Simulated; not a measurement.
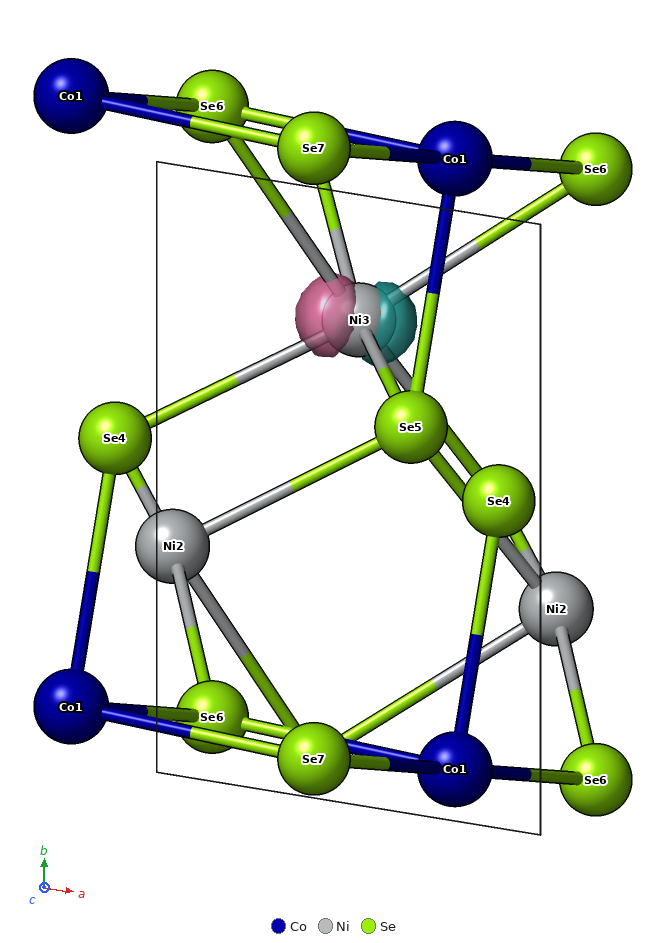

CoNi$_{2}$Se$_{4}$: one atom of the 7-atom cell (and its periodic copies) was moved a little. Density after less density before, teal at +2 and pink at −2 e/Å³, seen along the c axis; cell a = 3.63 Å, b = 6.16 Å, c = 6.19 Å, α = 117.71°, β = 107.08°, γ = 90.00°. The lobes lie largely inside the PAW sphere, where the density is a smoothed one.

Space group C2/m; computed without spin polarisation. The cell comes from a database of computed structures, not from a measurement.

Theory: DFT PBE, scalar-relativistic, plane waves, PAW.

Q: Which atom moved, and which way?

A: Ni3 moved towards the teal lobe, to the right in the picture. In the run the shift was 0.05 Å along [1 0 0] in the axes of the cell drawn.

Q: What restoring force does the calculation give for this move?

A: The force on it changes by 0.26 eV/Å along the move, against it: a stiffness of about 5.3 eV/Å² for this sublattice shift.

Time and hardware: of two timed runs behind this (inputs of 7 atoms), the shorter needed 1.9 min of wall time and the longer 3.2 min, on 2 threads of Arm Neoverse N1. The hosts were shared with other jobs. The program was a development build.
